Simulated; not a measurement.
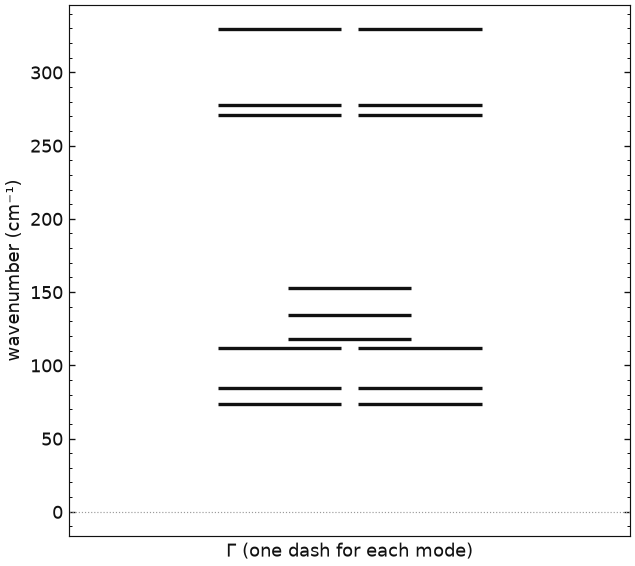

The figure shows the zone-centre optical phonon frequencies (the three acoustic modes are left out).

Method: harmonic phonon frequencies at the zone centre with atoms at rest in the given cell, without the long-range term of polar modes, the three translations left out, imaginary frequencies are negative; plane waves with PAW datasets, Γ-centred k mesh. Level: LDA, no spin polarisation.

> For which of these solids was it computed?
A. Hf₂S, P6_3/mmc (No. 194), 18.4 Å³/atom
B. PtSe₂, P-3m1 (No. 164), 18.9 Å³/atom
C. Al₂Ru, I4/mmm (No. 139), 13.4 Å³/atom

A, Hf₂S: modes from 73.3 to 330.4 cm⁻¹. The others give: PtSe₂, modes from 160.9 to 220.6 cm⁻¹; Al₂Ru, modes from 254.2 to 449.4 cm⁻¹.

For Al₂Ru, limits of the calculation: metal sensitive to the k mesh.

For Hf₂S, limits of the calculation: metal sensitive to the k mesh.

For PtSe₂, limits of the calculation: metal sensitive to the k mesh.

Cost: 3 timed runs behind this (LDA phonon) took 87 s to 6.4 min of wall time each, on 1 to 2 threads of various AMD EPYC and Intel Xeon processors. The hosts were shared, so the times are rough. The program was a development build.
